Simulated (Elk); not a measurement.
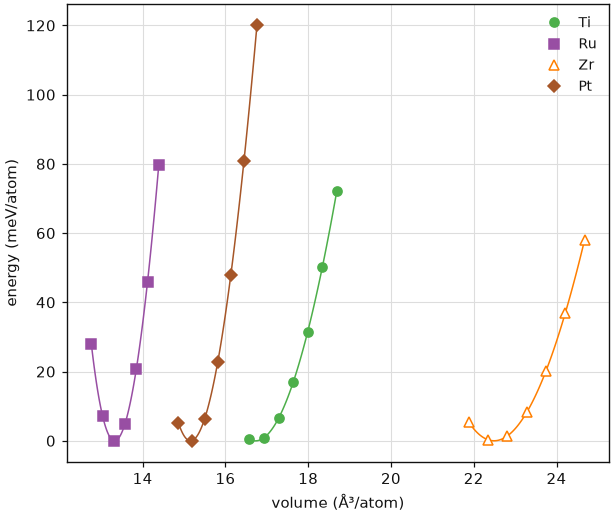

The plot gives the computed energy against volume, with one curve for each element, for Pt, Ru, Ti and Zr (all in space group P6_3/mmc (No. 194)).

Calculation (Elk 11.2.3 (patched build)): all-electron LAPW DFT, no spin polarisation; energies at scaled volumes of the given cell, shape and fractions fixed, counted from the fit's minimum, third-order Birch-Murnaghan fit. Level: PBEsol.

- occupations: Fermi–Dirac
- smearing width: 0.05 eV
- potentials: APW+lo converged

Settings that differ: Ti: k mesh 10×10×6; Ru: k mesh 11×11×6; Zr: k mesh 9×9×5; Pt: k mesh 11×11×6.

> Order the curves by fitted equilibrium volume, smallest first.

Ru 13.323, Pt 15.158, Ti 16.727, Zr 22.491 Å³/atom.

> Order the curves by fitted bulk modulus, smallest first.

Zr 99.8, Ti 118.5, Pt 280.9, Ru 346.9 GPa.

Caveats: spin-orbit coupling left out, heavy elements (Pt); the atomic fractions, and in a volume scan the shape, are frozen while scaling, which makes layered, chain and framework solids too stiff.

The computed values:

Ti:
| volume (Å³/atom) | energy (meV/atom) |
| --- | --- |
| 16.58 | 0.50 |
| 16.93 | 0.89 |
| 17.28 | 6.49 |
| 17.64 | 16.84 |
| 17.99 | 31.51 |
| 18.34 | 50.11 |
| 18.69 | 72.29 |

Ru:
| volume (Å³/atom) | energy (meV/atom) |
| --- | --- |
| 12.76 | 27.96 |
| 13.03 | 7.19 |
| 13.30 | 0.04 |
| 13.57 | 4.96 |
| 13.85 | 20.65 |
| 14.12 | 45.90 |
| 14.39 | 79.60 |

Zr:
| volume (Å³/atom) | energy (meV/atom) |
| --- | --- |
| 21.88 | 5.30 |
| 22.35 | 0.27 |
| 22.82 | 1.43 |
| 23.28 | 8.23 |
| 23.75 | 20.21 |
| 24.21 | 36.93 |
| 24.68 | 57.99 |

Pt:
| volume (Å³/atom) | energy (meV/atom) |
| --- | --- |
| 14.87 | 5 |
| 15.18 | 0 |
| 15.50 | 6 |
| 15.81 | 23 |
| 16.13 | 48 |
| 16.45 | 81 |
| 16.76 | 120 |

Wall times with 2 atoms in the input: PBEsol single point (3 runs), 6.2 to 16 min each; PBEsol equation of state, 9.3 min. They ran on 2 threads of Arm Neoverse V1 or Arm Neoverse V2. Launch command: `OMP_NUM_THREADS=2 elk`. This isn't a like-for-like benchmark. The hosts were shared with other jobs.
